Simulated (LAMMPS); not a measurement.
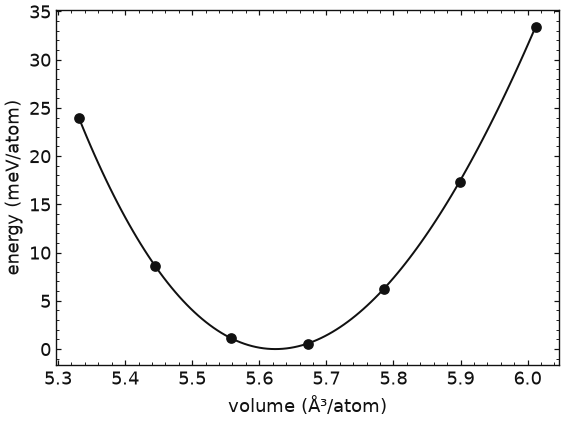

The picture above shows the energy against volume.

Computed with LAMMPS 22 Jul 2025 update 4: interatomic potential or force field; energies at scaled volumes of the given cell, shape and fractions fixed unless a setting frees them, counted from the fit's minimum, third-order Birch-Murnaghan fit.

For which of these solids was it computed?
A. C, P6_3/mmc (No. 194)
B. Si, I4/mmm (No. 139)
C. W, Pm-3n (No. 223)

Answer. A, C: energy from 0.56 meV/atom to 33.40 meV/atom, V0 5.624 Å³/atom, B0 454 GPa. The others give: W, energy from 1.22 meV/atom to 76.94 meV/atom, V0 16.59 Å³/atom, B0 275 GPa; Si, energy from 0.31 meV/atom to 30.47 meV/atom, V0 21.42 Å³/atom, B0 86.6 GPa.

For C, limits of the calculation: the atomic fractions, and in a volume scan the shape, are frozen while scaling, which makes layered, chain and framework solids too stiff.

For Si, limits of the calculation: the atomic fractions, and in a volume scan the shape, are frozen while scaling, which makes layered, chain and framework solids too stiff.

Time and hardware: 3 timed runs behind this needed 0.09 to 0.64 s of wall time each, on one thread of Arm Neoverse N1 or Arm Neoverse V2. Launch command of the longest: `lmp -in in.lammps -log none -nocite`. The hosts were shared with other jobs, which can slow a run.
